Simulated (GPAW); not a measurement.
# Rh (Rhodium) (Fm-3m) in GPAW: further runs

Aim: see how the results for Rh (Rhodium) move with the level of theory and the settings. Levels: PBE, LDA. Tasks: band structure.

Program: GPAW 26.7.0. These are calculated values, not measurements. Logs are shortened: lines on timing, memory, paths and dates and some standing lists are left out, and cuts for length are marked. The log counts tension as positive stress, the text compression.

## (1) Starting point

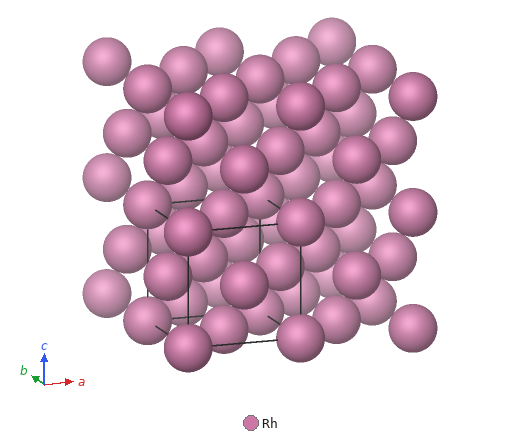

The structure, seen slightly off an axis (rhodium pink).

## (2) Band structure, PBE

File run.py:

```python
from ase.dft.bandgap import bandgap
from ase.io import read, write
from ase.units import GPa
from gpaw import GPAW, PW, setup_paths

setup_paths.insert(0, '.')

atoms = read('Rh.xyz')

calc = GPAW(mode=PW(600),
            xc='PBE',
            kpts={'size': (12, 12, 12), 'gamma': True},
            occupations={'name': 'fermi-dirac', 'width': 0.05},
            nbands=16,
            convergence={'density': 1e-05, 'energy': 1e-05},
            maxiter=150,
            txt='gpaw.txt')
atoms.calc = calc
energy = atoms.get_potential_energy()
forces = atoms.get_forces()
stress = atoms.get_stress()
calc.write('gs.gpw')
write('result.traj', atoms)
print(f'Energy: {energy:.6f} eV')
print('Forces (eV/A):')
print(forces.round(4))
print('Stress (GPa):', (stress / GPa).round(3))
print('Fermi level:', round(calc.get_fermi_level(), 4), 'eV')
print(f'Gap: {bandgap(calc)[0]:.4f} eV, direct: {bandgap(calc, direct=True)[0]:.4f} eV')

path = atoms.cell.bandpath('GXWKGLUWLK,UX', npoints=100, eps=1e-4)
bs_calc = calc.fixed_density(kpts=path, symmetry='off', nbands=24,
                             convergence={'bands': 'CBM+6.0', 'eigenstates': 1e-6}, txt='bands.txt')
bs = bs_calc.band_structure()
bs.write('bs.json')
print(f'Gap on the path: {bandgap(bs_calc)[0]:.4f} eV')
```

File Rh.xyz:

```xyz
1
Lattice="0.0000000000 1.8978500000 1.8978500000 1.8978500000 0.0000000000 1.8978500000 1.8978500000 1.8978500000 0.0000000000" Properties=species:S:1:pos:R:3 pbc="T T T"
Rh     0.0000000000      0.0000000000      0.0000000000
```

Potentials or basis: PAW data sets generated in the run's folder for this functional, pw.

Command:

```sh
gpaw-setup -f PBE Rh
OMP_NUM_THREADS=1 python run.py
```

gpaw.txt:

```text
__  _  _
 | _ |_)|_||  |
 |__||  | ||/\| - 26.7.0

Input parameters:
  mode=PW(ecut=600.0),
  convergence={'density': 1e-05, 'energy': 1e-05},
  kpts=MonkhorstPack(size=(12, 12, 12), gamma=True),
  maxiter=150,
  nbands=16,
  occupations=Occupations(name='fermi-dirac', width=0.05),
  xc=XC(name='PBE')

Diagonalizing LCAO Hamiltonian
Converting LCAO to pw mode

       Rh

Atoms  # Å, Bohr magnetons
|   | symbol |        x |        y |        z |    initial magnetic moments |
|---|--------|----------|----------|----------|-----------------------------|
| 0 |     Rh | 0.000000 | 0.000000 | 0.000000 | ( 0.0000,  0.0000,  0.0000) |

Unit cell  # Å
| periodic |        x |        y |        z |  lengths |    angles |
|----------|----------|----------|----------|----------|-----------|
|      yes | 0.000000 | 1.897850 | 1.897850 | 2.683965 | 60.000000 |
|      yes | 1.897850 | 0.000000 | 1.897850 | 2.683965 | 60.000000 |
|      yes | 1.897850 | 1.897850 | 0.000000 | 2.683965 | 60.000000 |

Number of symmetries: 48
Symmetry operations  # r_c * U_cc + t_c -> r_c
|    | kind |            matrix            |
|----|------|------------------------------|
|  0 |  σ   |  1, 0, 0,  1, 0,-1,  1,-1, 0 |
|  1 |  C2  |  1, 0, 0,  1,-1, 0,  1, 0,-1 |
|  2 |  E   |  1, 0, 0,  0, 1, 0,  0, 0, 1 |
|  3 |  σ   |  1, 0, 0,  0, 0, 1,  0, 1, 0 |
|  4 |  C4  |  1, 0,-1,  1, 0, 0,  1,-1, 0 |
|  5 |  S6  |  1, 0,-1,  1,-1, 0,  1, 0, 0 |
|  6 |  σ   |  1, 0,-1,  0, 1,-1,  0, 0,-1 |
|  7 |  C3  |  1, 0,-1,  0, 0,-1,  0, 1,-1 |
|  8 |  S6  |  1,-1, 0,  1, 0, 0,  1, 0,-1 |
|  9 |  C4  |  1,-1, 0,  1, 0,-1,  1, 0, 0 |
| 10 |  C3  |  1,-1, 0,  0,-1, 1,  0,-1, 0 |
| 11 |  σ   |  1,-1, 0,  0,-1, 0,  0,-1, 1 |
| 12 |  σ   |  0, 1, 0,  1, 0, 0,  0, 0, 1 |
| 13 |  C4  |  0, 1, 0,  0, 1,-1, -1, 1, 0 |
| 14 |  C3  |  0, 1, 0,  0, 0, 1,  1, 0, 0 |
| 15 |  S6  |  0, 1, 0, -1, 1, 0,  0, 1,-1 |
| 16 |  C2  |  0, 1,-1,  1, 0,-1,  0, 0,-1 |
| 17 |  σ   |  0, 1,-1,  0, 1, 0, -1, 1, 0 |
| 18 |  S4  |  0, 1,-1,  0, 0,-1,  1, 0,-1 |
| 19 |  C4  |  0, 1,-1, -1, 1, 0,  0, 1, 0 |
| 20 |  C3  |  0, 0, 1,  1, 0, 0,  0, 1, 0 |
| 21 |  σ   |  0, 0, 1,  0, 1, 0,  1, 0, 0 |
| 22 |  S6  |  0, 0, 1,  0,-1, 1, -1, 0, 1 |
| 23 |  C4  |  0, 0, 1, -1, 0, 1,  0,-1, 1 |
| 24 |  S4  |  0, 0,-1,  1, 0,-1,  0, 1,-1 |
| 25 |  C3  |  0, 0,-1,  0, 1,-1,  1, 0,-1 |
| 26 |  C2  |  0, 0,-1,  0,-1, 0, -1, 0, 0 |
| 27 |  S6  |  0, 0,-1, -1, 0, 0,  0,-1, 0 |
| 28 |  S4  |  0,-1, 1,  1,-1, 0,  0,-1, 0 |
| 29 |  C4  |  0,-1, 1,  0, 0, 1, -1, 0, 1 |
| 30 |  C2  |  0,-1, 1,  0,-1, 0,  1,-1, 0 |
| 31 |  σ   |  0,-1, 1, -1, 0, 1,  0, 0, 1 |
| 32 |  C3  |  0,-1, 0,  1,-1, 0,  0,-1, 1 |
| 33 |  S6  |  0,-1, 0,  0, 0,-1, -1, 0, 0 |
| 34 |  S4  |  0,-1, 0,  0,-1, 1,  1,-1, 0 |
| 35 |  C2  |  0,-1, 0, -1, 0, 0,  0, 0,-1 |
| 36 |  C2  | -1, 1, 0,  0, 1, 0,  0, 1,-1 |
| 37 |  S6  | -1, 1, 0,  0, 1,-1,  0, 1, 0 |
| 38 |  S4  | -1, 1, 0, -1, 0, 1, -1, 0, 0 |
| 39 |  C3  | -1, 1, 0, -1, 0, 0, -1, 0, 1 |
| 40 |  S6  | -1, 0, 1,  0, 0, 1,  0,-1, 1 |
| 41 |  C2  | -1, 0, 1,  0,-1, 1,  0, 0, 1 |
| 42 |  C3  | -1, 0, 1, -1, 1, 0, -1, 0, 0 |
| 43 |  S4  | -1, 0, 1, -1, 0, 0, -1, 1, 0 |
| 44 |  C2  | -1, 0, 0,  0, 0,-1,  0,-1, 0 |
| 45 |  i   | -1, 0, 0,  0,-1, 0,  0, 0,-1 |
| 46 |  σ   | -1, 0, 0, -1, 1, 0, -1, 0, 1 |
| 47 |  C2  | -1, 0, 0, -1, 0, 1, -1, 1, 0 |

BZ-sampling:
  Number of BZ points: 1728
  Number of IBZ points: 72

  Monkhorst-Pack size: [12, 12, 12]
  Monkhorst-Pack shift: [0.041666666666666664, 0.041666666666666664, 0.041666666666666664]

K-points  # in reciprocal-cell coordinates
|     |                                coordinates |     weight |
|-----|--------------------------------------------|------------|
|   0 | ( -0.00000000,  -0.00000000,  -0.00000000) | 0.00057870 |
|   1 | (  0.08333333,   0.08333333,  -0.00000000) | 0.00347222 |
|   2 | (  0.08333333,   0.08333333,   0.08333333) | 0.00462963 |
|   3 | (  0.16666667,   0.08333333,   0.08333333) | 0.00694444 |
|   4 | (  0.16666667,   0.16666667,  -0.00000000) | 0.00347222 |
|   5 | (  0.16666667,   0.16666667,   0.08333333) | 0.01388889 |
|   6 | (  0.16666667,   0.16666667,   0.16666667) | 0.00462963 |
|   7 | (  0.25000000,   0.16666667,   0.08333333) | 0.01388889 |
|   8 | (  0.25000000,   0.16666667,   0.16666667) | 0.01388889 |
|   9 | (  0.25000000,   0.25000000,  -0.00000000) | 0.00347222 |
| ... |                                            |            |
|  71 | (  0.50000000,   0.50000000,   0.50000000) | 0.00231481 |

Plane wave coefficients: 471
Cutoff: 600.0 eV

Spin-components: 1 (collinear spins)
Bands:           16
Projectors:      6
Spin-degeneracy: 2
Datatype:        complex128

Parallelization:
  kpt:    1
  domain: 1
  band:   1

Density:
  Valence electrons: 15.0
  Components: 1
  Grid points: [16 16 16]
  Charge: 0.0  # |e|

Potential:
  Grid points: [16 16 16]

species:
  Rh:
    name:    Rhodium
    Z:       45.0
    valence: 15
    core:    30
    charge:  0.0  # [|e|]
    compensation charges:
      type: gauss
      rc: 0.38  # [Å]
      lmax: 2
    cutoffs:
      filter: 2.48  # [Å]
      core: 2.35  # [Å]
    projectors
    | kind |    occ | energy [eV] | rcut [Å] |
    |------|--------|-------------|----------|
    |   5s |  1.000 |      -4.297 |    1.270 |
    |   4p |  6.000 |     -50.429 |    1.381 |
    |   5p |  0.000 |      -0.852 |    1.381 |
    |   4d |  8.000 |      -5.942 |    1.244 |
    |    s |        |      22.915 |    1.270 |
    |    d |        |      21.270 |    1.244 |

    Using partial waves for Rh as LCAO basis

Reference energy: -130134.648220  # eV

eigensolver:
  PPCG
  Converge bands: occupied
  niter=2

density mixing:
  MSR1-Mixer
  Pratt-step length: 0.05
  Maximum mixing coefficient: 0.75
  Old densities: 10
  SVD Regularization: 0.005
  Good broyden scale: 1.0
  Trust region scale: 1.0
  Backstep threshold: 4.0
  History deletion threshold: 6.0
  Fourier metric: weight=20.0, sigma=0.015

occupation numbers:
  Fermi-Dirac:
    width: 0.0500  # eV

poisson solver:
  ecut: 4800.0  # eV

xc functional:
  name: PBE with 2 nearest neighbor stencil

convergence criteria:
- Maximum integral of absolute [dens]ity change: 1e-05 electrons / valence electron
- Maximum [total energy] change in last 3 cyles: 1e-05 eV / valence electron
- Maximum integral of absolute [eigenst]ate change: 4e-08 eV^2 / valence electron
maximum number of iterations: 150

SCF iterations
|iter     | |      energy | eigst |  dens |
|---------|-|-------------|-------|-------|
|iter:   1| |   -7.914816 | +0.04 |       |
|iter:   2| |   -7.781652 | -2.76 | -1.10 |
|iter:   3| |   -7.311149 | -2.08 | -1.15 |
|iter:   4| |   -7.307005 | -3.56 | -2.27 |
|iter:   5| |   -7.305609 | -3.46 | -2.47 |
|iter:   6| |   -7.305594 | -6.31 | -3.56 |
|iter:   7| |   -7.305594c| -6.56 | -3.79 |
|iter:   8| |   -7.305594c| -7.62c| -5.06c|

Converged in 8 steps
Energy contributions relative to reference atoms: (reference = -130134.648220)

Energy contributions:
  Kinetic:          -2.388775
  Coulomb:           0.036856
  Zero:             -0.056217
  External:          0.000000
  Xc:               -4.893257
  Entropy:          -0.008400
  Spinorbit:         0.000000
  ----------------------------
  Free energy:      -7.309794
  Extrapolated:     -7.305594

dipole moment: (-11.480078, -11.480078, -11.480078)  # |e|*Ang

Fermi level: 11.945
Eigenvalues  # (at kpt = [-0.000, -0.000, -0.000])
| band index |      eig [eV] | occ [0-2] |
|------------|---------------|-----------|
|          0 |       -34.469 |     2.000 |
|          1 |       -34.469 |     2.000 |
|          2 |       -34.469 |     2.000 |
|          3 |         3.953 |     2.000 |
|          4 |         8.829 |     2.000 |
|          5 |         8.829 |     2.000 |
|          6 |         8.829 |     2.000 |
|          7 |        10.919 |     2.000 |
|          8 |        10.919 |     2.000 |
|          9 |        28.268 |     0.000 |
|         10 |        34.006 |     0.000 |
|         11 |        34.006 |     0.000 |
|         12 |        34.006 |     0.000 |
|         13 |        38.901 |     0.000 |
|         14 |        44.103 |     0.000 |
|         15 |        44.103 |     0.000 |

No gap
No difference between direct/indirect transitions

Forces  # eV/Ang
|        x |        y |       z |
|----------|----------|---------|
| -0.00000 | -0.00000 | 0.00000 |  # Rh   0

Stress tensor  # eV/Ang^3
|         x |         y |         z |
|-----------|-----------|-----------|
| -0.057773 | -0.000000 |  0.000000 |
| -0.000000 | -0.057773 |  0.000000 |
|  0.000000 |  0.000000 | -0.057773 |

# Writing to gs.gpw (mode='')
```

Wall time 33 s (1 thread of Arm Neoverse N1, shared host); peak memory 0.17 GiB.

Results:

| Quantity | Value |
| --- | --- |
| Free energy | -7.3098 eV |
| Pressure | 9.3 GPa |
| Band gap along the path | none (metal or under the smearing width) |

Levels at the corners of the path, in eV from the Fermi level:
```
point  band 4  band 5  band 6  band 7  band 8  band 9
    Γ   -7.99   -3.12   -3.12   -3.12   -1.03   -1.03
    X   -6.36   -5.98    0.52    0.98    0.98    3.27
    W   -5.05   -3.82   -3.82   -1.24    0.98    9.75
    K   -5.55   -4.78   -2.07   -0.73    0.36    7.94
    Γ   -7.99   -3.12   -3.12   -3.12   -1.03   -1.03
    L   -6.15   -3.20   -3.20    0.55    0.55    0.73
    U   -5.55   -4.78   -2.07   -0.73    0.36    7.94
    W   -5.05   -3.82   -3.82   -1.24    0.98    9.75
    L   -6.15   -3.20   -3.20    0.55    0.55    0.73
    K   -5.55   -4.78   -2.07   -0.73    0.36    7.94
    U   -5.55   -4.78   -2.07   -0.73    0.36    7.94
    X   -6.36   -5.98    0.52    0.98    0.98    3.27
```

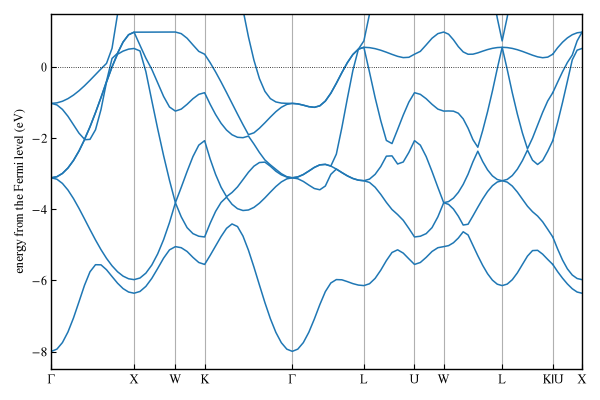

Bands along the path. Deeper bands lie below the picture.

## (3) Band structure, LDA

run.py, as its differences from that of step 2:

```diff
@@ -7,6 +7,6 @@
 
-atoms = read('Rh.xyz')
+atoms = read('Rh.cif')
 
 calc = GPAW(mode=PW(600),
-            xc='PBE',
+            xc='LDA',
             kpts={'size': (12, 12, 12), 'gamma': True},
```

File Rh.cif:

```cif
data_Rh
_cell_length_a 2.68396521
_cell_length_b 2.68396521
_cell_length_c 2.68396521
_cell_angle_alpha 60.00000000
_cell_angle_beta 60.00000000
_cell_angle_gamma 60.00000000
_space_group_name_H-M_alt 'P1'
_space_group_name_Hall 'P 1'
_space_group_IT_number 1
loop_
_space_group_symop_operation_xyz
'x,y,z'
loop_
_atom_site_label
_atom_site_type_symbol
_atom_site_symmetry_multiplicity
_atom_site_Wyckoff_symbol
_atom_site_fract_x
_atom_site_fract_y
_atom_site_fract_z
_atom_site_occupancy
Rh1 Rh 1 a 0.0000000000 0.0000000000 0.0000000000 1
```

Potentials or basis: PAW data sets generated in the run's folder for this functional, pw.

Command:

```sh
gpaw-setup -f LDA Rh
OMP_NUM_THREADS=1 python run.py
```

Wall time 32 s (1 thread of Arm Neoverse N1, shared host); peak memory 0.17 GiB.

The run converged. Its results:

| Item | Value |
| --- | --- |
| Free energy | -8.7638 eV |
| Pressure | -8.4 GPa |
| Band gap along the path | none (metal or under the smearing width) |

Levels at the corners of the path, in eV from the Fermi level:
| point | band 4 | band 5 | band 6 | band 7 | band 8 | band 9 |
| --- | --- | --- | --- | --- | --- | --- |
| Γ | -8.10 | -3.15 | -3.15 | -3.15 | -1.02 | -1.02 |
| X | -6.38 | -6.02 | 0.54 | 0.98 | 0.98 | 3.18 |
| W | -5.06 | -3.85 | -3.85 | -1.24 | 0.98 | 9.67 |
| K | -5.58 | -4.81 | -2.10 | -0.72 | 0.35 | 7.88 |
| Γ | -8.10 | -3.15 | -3.15 | -3.15 | -1.02 | -1.02 |
| L | -6.21 | -3.22 | -3.22 | 0.56 | 0.56 | 0.67 |
| U | -5.58 | -4.81 | -2.10 | -0.72 | 0.35 | 7.88 |
| W | -5.06 | -3.85 | -3.85 | -1.24 | 0.98 | 9.67 |
| L | -6.21 | -3.22 | -3.22 | 0.56 | 0.56 | 0.67 |
| K | -5.58 | -4.81 | -2.10 | -0.72 | 0.35 | 7.88 |
| U | -5.58 | -4.81 | -2.10 | -0.72 | 0.35 | 7.88 |
| X | -6.38 | -6.02 | 0.54 | 0.98 | 0.98 | 3.18 |

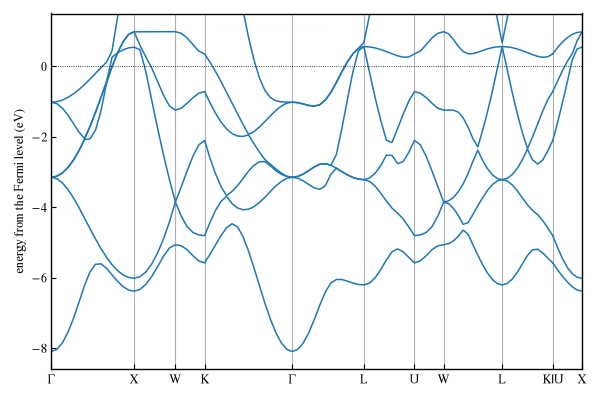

Bands along the path. Deeper bands lie below the picture.
